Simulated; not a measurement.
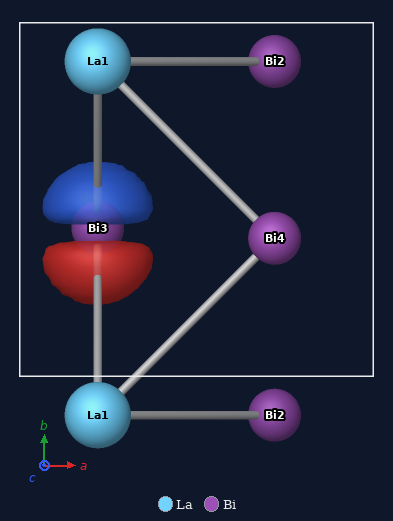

LaBi3: one atom of the 4-atom cell (and its periodic copies) was moved a little. Density after less density before, blue at +0.4 and red at −0.4 e/Å³, seen along the c axis; cell a = 5.01 Å, b = 5.01 Å, c = 5.01 Å, α = 90.00°, β = 90.00°, γ = 90.00°. The lobes lie largely inside the PAW sphere, where the density is a smoothed one.

Space group Pm-3m. The cell comes from a database of computed structures, not from a measurement.

These are results of an electronic-structure code, DFT PBE, scalar-relativistic, plane waves, PAW, not measurements.

### Which atom moved, and which way?

Bi3 moved towards the blue lobe, upwards in the picture. In the run the shift was 0.15 Å along [0 1 0] in the axes of the cell drawn.

### How much does the computed force on the atom change?

The force on it changes by 0.50 eV/Å along the move, against it: a stiffness of about 3.3 eV/Å² for this sublattice shift.

Of two timed runs behind this (inputs of 4 atoms), the shorter took 37 s of wall time and the longer 2.2 min, on one thread of Arm Neoverse N1. The hosts were shared, so the times are rough. The program was a development build.
